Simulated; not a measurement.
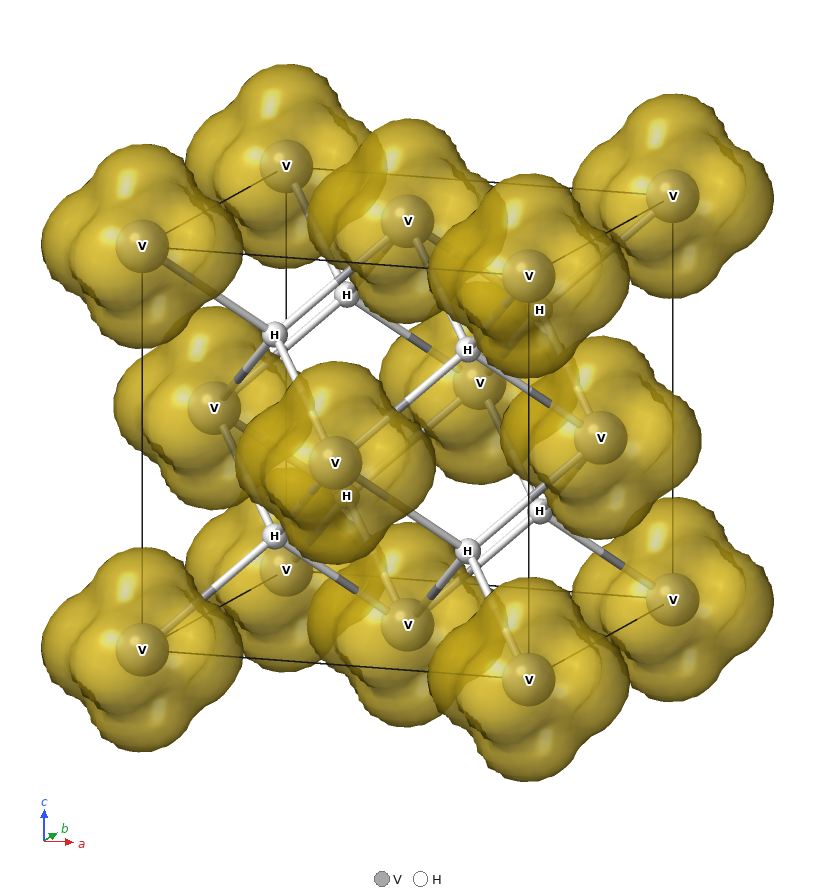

Figure 1: VH2. Isosurfaces of the spin density (up minus down) at +0.08 (yellow) and −0.08 e/Å³ (cyan), seen slightly off an axis. Sticks mark near contacts.

Space group Fm-3m; computed pressure about −2 GPa in this cell; spin-polarised.

Theory: Kohn-Sham DFT of a periodic cell, r2SCAN, built-in PAW.

```yaml
crystal:
  lattice:
    - [4.27100, 0.00000, 0.00000]
    - [0.00000, 4.27100, 0.00000]
    - [0.00000, 0.00000, 4.27100]
  atoms:
    - { symbol: V, position: [0.00000, 0.00000, 0.00000] }
    - { symbol: V, position: [0.50000, 0.50000, 0.00000] }
    - { symbol: V, position: [0.50000, 0.00000, 0.50000] }
    - { symbol: V, position: [0.00000, 0.50000, 0.50000] }
    - { symbol: H, position: [0.75000, 0.25000, 0.25000] }
    - { symbol: H, position: [0.25000, 0.75000, 0.25000] }
    - { symbol: H, position: [0.25000, 0.25000, 0.75000] }
    - { symbol: H, position: [0.75000, 0.75000, 0.75000] }
    - { symbol: H, position: [0.25000, 0.25000, 0.25000] }
    - { symbol: H, position: [0.75000, 0.75000, 0.25000] }
    - { symbol: H, position: [0.75000, 0.25000, 0.75000] }
    - { symbol: H, position: [0.25000, 0.75000, 0.75000] }
```

Question: Describe the spin distribution.

Answer: The largest spin moments sit on V: +0.9 μB (×4) in one cell of 12 atoms: parallel main moments, as the calculation's own cell holds one site of this kind. The cell of the calculation (3 atoms) carries 1.2 μB of net spin moment. Only one sign reaches the isovalue.

Run time: the r2SCAN band structure behind this (3 atoms in its input) took 17 s on 2 threads of Arm Neoverse V1, with a peak memory of 0.41 GiB. Command: `dft run input.yaml --threads 2 --pin off --max-ram 5632MiB --backend cpu --events-out ev --progress --plain --runs-dir out`. The host was shared with other jobs. The program was a development build.
